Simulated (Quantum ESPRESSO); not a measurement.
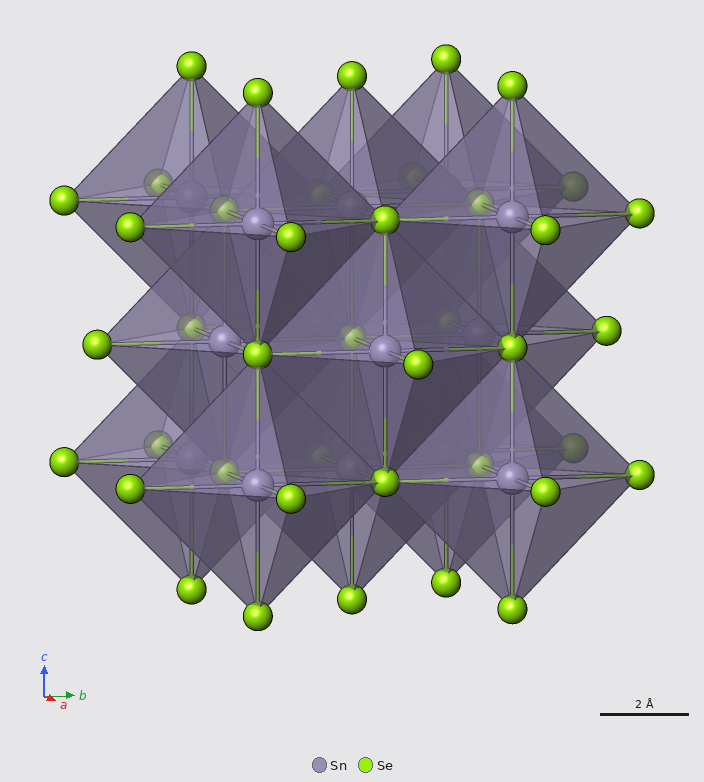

The input geometry (polyhedral view of the cell 4 times as large as that of the calculation, set on its symmetry axes, seen slightly off an axis; polyhedra are completed across the faces of the cell). An atom can appear more than once, as a periodic image.

Electronic-structure run, with input and output: SnSe (part 1 of 2)

System: SnSe (Fm-3m, 2 atoms in the cell).
Method: Kohn-Sham DFT of a periodic cell, LDA, spin-orbit coupling, PseudoDojo 0.4 FR PBE standard, no spin polarisation (Quantum ESPRESSO 7.5).

The structure derives from an entry of the Crystallography Open Database.

## The input
```
&CONTROL
  calculation = 'scf'
  prefix = 'pwscf'
  outdir = './tmp'
  pseudo_dir = './pseudo'
  tprnfor = .true.
  tstress = .true.
  disk_io = 'low'
/
&SYSTEM
  ibrav = 0
  nat = 2
  ntyp = 2
  ecutwfc = 86
  nbnd = 44
  input_dft = 'pz'
  occupations = 'smearing'
  smearing = 'fd'
  degauss = 0.00367493
  noncolin = .true.
  lspinorb = .true.
/
&ELECTRONS
  conv_thr = 4d-10
  electron_maxstep = 120
  mixing_beta = 0.5
/
ATOMIC_SPECIES
Sn   118.7100 Sn.upf
Se    78.9710 Se.upf
CELL_PARAMETERS angstrom
   0.0000000000    3.0100000000    3.0100000000
   3.0100000000    0.0000000000    3.0100000000
   3.0100000000    3.0100000000    0.0000000000
ATOMIC_POSITIONS crystal
Sn     0.0000000000    0.0000000000    0.0000000000
Se     0.5000000000    0.5000000000    0.5000000000
K_POINTS automatic
8 8 8 0 0 0
```

## File bands.in
```
&CONTROL
  calculation = 'bands'
  prefix = 'pwscf'
  outdir = './tmp'
  pseudo_dir = './pseudo'
  disk_io = 'low'
  verbosity = 'high'
/
&SYSTEM
  ibrav = 0
  nat = 2
  ntyp = 2
  ecutwfc = 86
  nbnd = 44
  input_dft = 'pz'
  occupations = 'smearing'
  smearing = 'fd'
  degauss = 0.00367493
  noncolin = .true.
  lspinorb = .true.
/
&ELECTRONS
  conv_thr = 1d-08
  electron_maxstep = 120
  mixing_beta = 0.5
  diago_full_acc = .true.
/
ATOMIC_SPECIES
Sn   118.7100 Sn.upf
Se    78.9710 Se.upf
CELL_PARAMETERS angstrom
   0.0000000000    3.0100000000    3.0100000000
   3.0100000000    0.0000000000    3.0100000000
   3.0100000000    3.0100000000    0.0000000000
ATOMIC_POSITIONS crystal
Sn     0.0000000000    0.0000000000    0.0000000000
Se     0.5000000000    0.5000000000    0.5000000000
K_POINTS crystal
60
 0.0000000000  0.0000000000  0.0000000000 1
 0.0625000000  0.0000000000  0.0625000000 1
 0.1250000000  0.0000000000  0.1250000000 1
 0.1875000000  0.0000000000  0.1875000000 1
 0.2500000000  0.0000000000  0.2500000000 1
 0.3125000000  0.0000000000  0.3125000000 1
 0.3750000000  0.0000000000  0.3750000000 1
 0.4375000000  0.0000000000  0.4375000000 1
 0.5000000000  0.0000000000  0.5000000000 1
 0.5000000000  0.0625000000  0.5625000000 1
 0.5000000000  0.1250000000  0.6250000000 1
 0.5000000000  0.1875000000  0.6875000000 1
 0.5000000000  0.2500000000  0.7500000000 1
 0.4375000000  0.3125000000  0.7500000000 1
 0.3750000000  0.3750000000  0.7500000000 1
 0.3375000000  0.3375000000  0.6750000000 1
 0.3000000000  0.3000000000  0.6000000000 1
 0.2625000000  0.2625000000  0.5250000000 1
 0.2250000000  0.2250000000  0.4500000000 1
 0.1875000000  0.1875000000  0.3750000000 1
 0.1500000000  0.1500000000  0.3000000000 1
 0.1125000000  0.1125000000  0.2250000000 1
 0.0750000000  0.0750000000  0.1500000000 1
 0.0375000000  0.0375000000  0.0750000000 1
 0.0000000000  0.0000000000  0.0000000000 1
 0.0625000000  0.0625000000  0.0625000000 1
 0.1250000000  0.1250000000  0.1250000000 1
 0.1875000000  0.1875000000  0.1875000000 1
 0.2500000000  0.2500000000  0.2500000000 1
 0.3125000000  0.3125000000  0.3125000000 1
 0.3750000000  0.3750000000  0.3750000000 1
 0.4375000000  0.4375000000  0.4375000000 1
 0.5000000000  0.5000000000  0.5000000000 1
 0.5250000000  0.4500000000  0.5250000000 1
 0.5500000000  0.4000000000  0.5500000000 1
 0.5750000000  0.3500000000  0.5750000000 1
 0.6000000000  0.3000000000  0.6000000000 1
 0.6250000000  0.2500000000  0.6250000000 1
 0.5833333333  0.2500000000  0.6666666667 1
 0.5416666667  0.2500000000  0.7083333333 1
 0.5000000000  0.2500000000  0.7500000000 1
 0.5000000000  0.2857142857  0.7142857143 1
 0.5000000000  0.3214285714  0.6785714286 1
 0.5000000000  0.3571428571  0.6428571429 1
 0.5000000000  0.3928571429  0.6071428571 1
 0.5000000000  0.4285714286  0.5714285714 1
 0.5000000000  0.4642857143  0.5357142857 1
 0.5000000000  0.5000000000  0.5000000000 1
 0.4821428571  0.4821428571  0.5357142857 1
 0.4642857143  0.4642857143  0.5714285714 1
 0.4464285714  0.4464285714  0.6071428571 1
 0.4285714286  0.4285714286  0.6428571429 1
 0.4107142857  0.4107142857  0.6785714286 1
 0.3928571429  0.3928571429  0.7142857143 1
 0.3750000000  0.3750000000  0.7500000000 1
 0.6250000000  0.2500000000  0.6250000000 1
 0.5937500000  0.1875000000  0.5937500000 1
 0.5625000000  0.1250000000  0.5625000000 1
 0.5312500000  0.0625000000  0.5312500000 1
 0.5000000000  0.0000000000  0.5000000000 1
```

Hardware: 1 thread of AMD EPYC (Zen 3), 24 GiB of memory available, shared host.

Run as:
```bash
OMP_NUM_THREADS=1 pw.x -in pw.in > pw.out
OMP_NUM_THREADS=1 pw.x -in bands.in > bands.out
```

## The program's output
```
This program is part of the open-source Quantum ESPRESSO suite
     for quantum simulation of materials; please cite
         "P. Giannozzi et al., J. Phys.:Condens. Matter 21 395502 (2009);
         "P. Giannozzi et al., J. Phys.:Condens. Matter 29 465901 (2017);
         "P. Giannozzi et al., J. Chem. Phys. 152 154105 (2020);
          URL
     in publications or presentations arising from this work. More details at

     IMPORTANT: XC functional enforced from input :
     Exchange-correlation= PZ
                           (   1   1   0   0   0   0   0)
     Any further DFT definition will be discarded
     Please, verify this is what you really want

     Message from routine setup:
     using ibrav=0 with symmetry is DISCOURAGED, use correct ibrav instead

     G-vector sticks info
     --------------------
     sticks:   dense  smooth     PW     G-vecs:    dense   smooth      PW
     Sum        1531    1531    439                39597    39597    6183

     Using Slab Decomposition

     bravais-lattice index     =            0
     lattice parameter (alat)  =       8.0442  a.u.
     unit-cell volume          =     368.0663 (a.u.)^3
     number of atoms/cell      =            2
     number of atomic types    =            2
     number of electrons       =        30.00
     number of Kohn-Sham states=           44
     kinetic-energy cutoff     =      86.0000  Ry
     charge density cutoff     =     344.0000  Ry
     scf convergence threshold =      4.0E-10
     mixing beta               =       0.5000
     number of iterations used =            8  plain     mixing
     Exchange-correlation= PZ
                           (   1   1   0   0   0   0   0)
     Non magnetic calculation with spin-orbit

     celldm(1)=   8.044154  celldm(2)=   0.000000  celldm(3)=   0.000000
     celldm(4)=   0.000000  celldm(5)=   0.000000  celldm(6)=   0.000000

     crystal axes: (cart. coord. in units of alat)
               a(1) = (   0.000000   0.707107   0.707107 )
               a(2) = (   0.707107   0.000000   0.707107 )
               a(3) = (   0.707107   0.707107   0.000000 )

     reciprocal axes: (cart. coord. in units 2 pi/alat)
               b(1) = ( -0.707107  0.707107  0.707107 )
               b(2) = (  0.707107 -0.707107  0.707107 )
               b(3) = (  0.707107  0.707107 -0.707107 )

     PseudoPot. # 1 for Sn read from file:
     Sn.upf
     Pseudo is Norm-conserving + core correction, Zval = 14.0
     Generated using ONCVPSP code by D. R. Hamann
     Using radial grid of 1668 points, 10 beta functions with:
                l(1) =   0
                l(2) =   0
                l(3) =   1
                l(4) =   1
                l(5) =   1
                l(6) =   1
                l(7) =   2
                l(8) =   2
                l(9) =   2
               l(10) =   2

     PseudoPot. # 2 for Se read from file:
     Se.upf
     Pseudo is Norm-conserving + core correction, Zval = 16.0
     Generated using ONCVPSP code by D. R. Hamann
     Using radial grid of 1214 points, 10 beta functions with:
                l(1) =   0
                l(2) =   0
                l(3) =   1
                l(4) =   1
                l(5) =   1
                l(6) =   1
                l(7) =   2
                l(8) =   2
                l(9) =   2
               l(10) =   2

     atomic species   valence    mass     pseudopotential
     Sn               14.00   118.71000     Sn( 1.00)
     Se               16.00    78.97100     Se( 1.00)

     48 Sym. Ops., with inversion, found

   Cartesian axes

     site n.     atom                  positions (alat units)
         1        Sn     tau(   1) = (   0.0000000   0.0000000   0.0000000  )
         2        Se     tau(   2) = (   0.7071068   0.7071068   0.7071068  )

     number of k points=    29  Fermi-Dirac smearing, width (Ry)=  0.0037
                       cart. coord. in units 2pi/alat
        k(    1) = (   0.0000000   0.0000000   0.0000000), wk =   0.0019531
        k(    2) = (   0.0883883   0.0883883  -0.0883883), wk =   0.0156250
        k(    3) = (   0.1767767   0.1767767  -0.1767767), wk =   0.0156250
        k(    4) = (   0.2651650   0.2651650  -0.2651650), wk =   0.0156250
        k(    5) = (  -0.3535534  -0.3535534   0.3535534), wk =   0.0078125
        k(    6) = (   0.1767767   0.0000000   0.0000000), wk =   0.0117188
        k(    7) = (   0.2651650   0.0883883  -0.0883883), wk =   0.0468750
        k(    8) = (   0.3535534   0.1767767  -0.1767767), wk =   0.0468750
        k(    9) = (  -0.2651650  -0.4419417   0.4419417), wk =   0.0468750
        k(   10) = (  -0.1767767  -0.3535534   0.3535534), wk =   0.0468750
        k(   11) = (  -0.0883883  -0.2651650   0.2651650), wk =   0.0468750
        k(   12) = (   0.0000000  -0.1767767   0.1767767), wk =   0.0234375
        k(   13) = (   0.3535534   0.0000000   0.0000000), wk =   0.0117188
        k(   14) = (   0.4419417   0.0883883  -0.0883883), wk =   0.0468750
        k(   15) = (  -0.1767767  -0.5303301   0.5303301), wk =   0.0468750
        k(   16) = (  -0.0883883  -0.4419417   0.4419417), wk =   0.0468750
        k(   17) = (   0.0000000  -0.3535534   0.3535534), wk =   0.0234375
        k(   18) = (   0.5303301  -0.0000000   0.0000000), wk =   0.0117188
        k(   19) = (  -0.0883883  -0.6187184   0.6187184), wk =   0.0468750
        k(   20) = (   0.0000000  -0.5303301   0.5303301), wk =   0.0234375
        k(   21) = (  -0.7071068   0.0000000   0.0000000), wk =   0.0058594
        k(   22) = (   0.3535534   0.1767767   0.0000000), wk =   0.0468750
        k(   23) = (  -0.2651650  -0.4419417   0.6187184), wk =   0.0937500
        k(   24) = (  -0.1767767  -0.3535534   0.5303301), wk =   0.0468750
        k(   25) = (  -0.1767767  -0.5303301   0.7071068), wk =   0.0468750
        k(   26) = (  -0.0883883  -0.4419417   0.6187184), wk =   0.0937500
        k(   27) = (   0.0000000  -0.3535534   0.5303301), wk =   0.0468750
        k(   28) = (  -0.7071068   0.1767767  -0.0000000), wk =   0.0234375
        k(   29) = (  -0.7071068   0.3535534   0.0000000), wk =   0.0117188

     Dense  grid:    39597 G-vectors     FFT dimensions: (  48,  48,  48)

     Initial potential from superposition of free atoms

     starting charge      29.9984, renormalised to      30.0000
     Starting wfcs are   36 randomized atomic wfcs +    8 random wfcs

     Self-consistent Calculation

     iteration #  1     ecut=    86.00 Ry     beta= 0.50
     Davidson diagonalization with overlap
     ethr =  1.00E-02,  avg # of iterations =  7.3

     Threshold (ethr) on eigenvalues was too large:
     Diagonalizing with lowered threshold

     Davidson diagonalization with overlap
     ethr =  2.02E-04,  avg # of iterations =  4.5

     total energy              =    -398.77351496 Ry
     estimated scf accuracy    <       0.06069528 Ry

     iteration #  2     ecut=    86.00 Ry     beta= 0.50
     Davidson diagonalization with overlap
     ethr =  2.02E-04,  avg # of iterations =  2.0

     total energy              =    -398.78845768 Ry
     estimated scf accuracy    <       0.00704219 Ry

     iteration #  3     ecut=    86.00 Ry     beta= 0.50
     Davidson diagonalization with overlap
     ethr =  2.35E-05,  avg # of iterations =  4.9

     total energy              =    -398.78980958 Ry
     estimated scf accuracy    <       0.00047568 Ry

     iteration #  4     ecut=    86.00 Ry     beta= 0.50
     Davidson diagonalization with overlap
     c_bands:  1 eigenvalues not converged
     ethr =  1.59E-06,  avg # of iterations =  6.8

     total energy              =    -398.78986347 Ry
     estimated scf accuracy    <       0.00001785 Ry

     iteration #  5     ecut=    86.00 Ry     beta= 0.50
     Davidson diagonalization with overlap
     ethr =  5.95E-08,  avg # of iterations =  2.0

     total energy              =    -398.78986522 Ry
     estimated scf accuracy    <       0.00000137 Ry

     iteration #  6     ecut=    86.00 Ry     beta= 0.50
     Davidson diagonalization with overlap
     ethr =  4.56E-09,  avg # of iterations =  2.0

     total energy              =    -398.78986534 Ry
     estimated scf accuracy    <       0.00000003 Ry

     iteration #  7     ecut=    86.00 Ry     beta= 0.50
     Davidson diagonalization with overlap
     ethr =  1.02E-10,  avg # of iterations =  3.5

     total energy              =    -398.78986535 Ry
     estimated scf accuracy    <          3.9E-09 Ry

     iteration #  8     ecut=    86.00 Ry     beta= 0.50
     Davidson diagonalization with overlap
     ethr =  1.30E-11,  avg # of iterations =  2.1

     total energy              =    -398.78986535 Ry
     estimated scf accuracy    <          1.4E-09 Ry

     iteration #  9     ecut=    86.00 Ry     beta= 0.50
     Davidson diagonalization with overlap
     ethr =  4.78E-12,  avg # of iterations =  2.0

     End of self-consistent calculation

          k = 0.0000 0.0000 0.0000 (  4957 PWs)   bands (ev):

   -38.4781 -38.4781 -38.4781 -38.4781 -37.5884 -37.5884 -37.5884 -37.5884
   -37.5874 -37.5874 -12.8870 -12.8870 -12.8870 -12.8870 -11.8597 -11.8597
   -11.8597 -11.8597 -11.8592 -11.8592  -4.8107  -4.8107   3.8761   3.8761
     6.6433   6.6433   7.0916   7.0916   7.0916   7.0916  12.8018  12.8018
    13.6069  13.6069  13.6069  13.6069  15.0416  15.0416  15.0416  15.0416
    15.0849  15.0849  17.4168  17.4170

          k = 0.0884 0.0884-0.0884 (  4969 PWs)   bands (ev):

   -38.4781 -38.4781 -38.4781 -38.4781 -37.5884 -37.5884 -37.5884 -37.5884
   -37.5874 -37.5874 -12.8871 -12.8871 -12.8862 -12.8862 -11.8607 -11.8607
   -11.8588 -11.8588 -11.8580 -11.8580  -4.7031  -4.7031   3.3335   3.3335
     6.7531   6.7531   7.1085   7.1085   7.4265   7.4265  12.1366  12.1366
    12.7470  12.7470  12.8688  12.8688  14.9972  14.9972  15.4174  15.4174
    15.4365  15.4365  18.3765  18.3767

          k = 0.1768 0.1768-0.1768 (  4939 PWs)   bands (ev):

   -38.4781 -38.4781 -38.4780 -38.4780 -37.5884 -37.5884 -37.5884 -37.5884
   -37.5873 -37.5873 -12.8874 -12.8874 -12.8842 -12.8842 -11.8632 -11.8632
   -11.8565 -11.8565 -11.8550 -11.8550  -4.4137  -4.4137   2.2954   2.2954
     6.8685   6.8685   7.1684   7.1684   8.0941   8.0941  11.0013  11.0013
    11.4901  11.4901  11.7161  11.7161  15.2723  15.2723  16.3923  16.3923
    16.3960  16.3960  20.3858  20.3859

          k = 0.2652 0.2652-0.2652 (  4958 PWs)   bands (ev):
```

Cost: the LDA band structure with spin-orbit coupling behind this (2 atoms in its input) took 6.2 min (wall time) on one thread of AMD EPYC 7B13 (Zen 3). The machine was shared with other jobs.
